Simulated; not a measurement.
One cell, run at 4 values of the density cutoff.
System: H (Cmcm, 4 atoms in the cell).
Method: DFT PBE, scalar-relativistic, plane waves, PAW; cutoff 420 eV, 8×8×4 k-mesh, Gaussian smearing of 0.02 eV.
ΔE is the free energy less its value at the largest setting, 3780 eV.
Dashed lines or grey bands mark the tolerance: 1 meV/atom and 0.1 GPa.
The atoms sit off their equilibrium sites.
Values: 840 eV, 1260 eV, 1680 eV and 3780 eV.

> How do the results converge (to 1 meV/atom and 0.1 GPa)?

The free energy is within 1 meV/atom of the largest setting's value at every setting shown, 840 eV included. The largest deviation is 0.3 meV/atom. The pressure is within 0.1 GPa of the largest setting's value at every setting shown, 840 eV included. The largest deviation is 0.01 GPa.

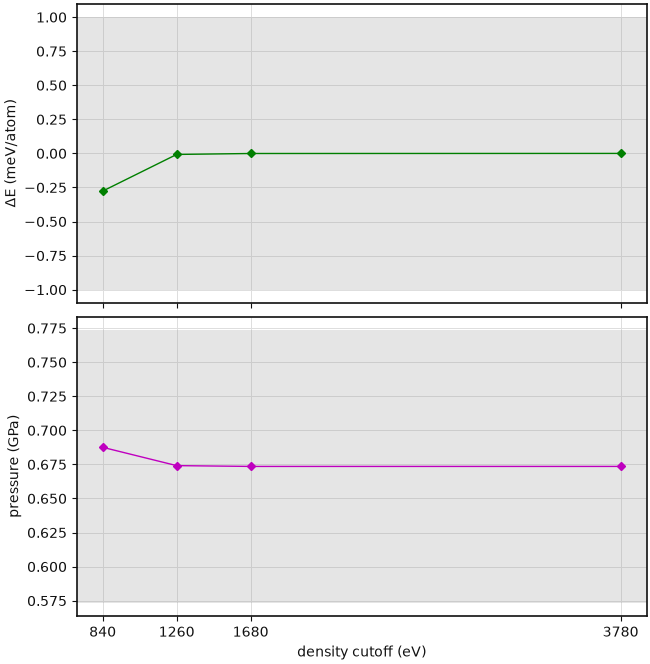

Time and hardware: 4 timed runs behind this (PBE single point; inputs of 4 atoms) took 0.46 to 0.56 s of wall time each, on 2 threads (processor not recorded). The program was a development build.
